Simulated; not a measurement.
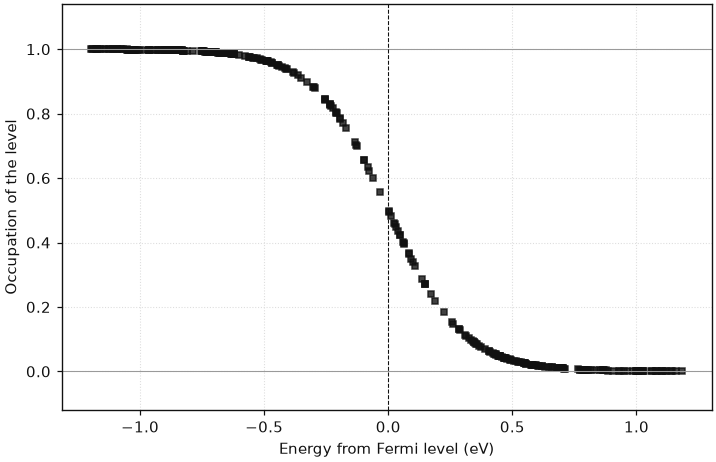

Occupations of the one-electron levels of the k mesh against their energy, from a run on SrMn$_{2}$P$_{2}$, space group P-3m1 (No. 164), 5 atoms in the cell, with the program.

> Name the smearing function and its width.

Fermi-Dirac smearing with a width of 0.15 eV. The occupations stay between 0 and 1 and have long exponential tails; the slope at the Fermi level is 1/(4 × width).

Cost: the run behind this (5 atoms in its input) took 15 s (wall time) on one thread of Arm Neoverse V1. The host was shared, and the program was a development build.
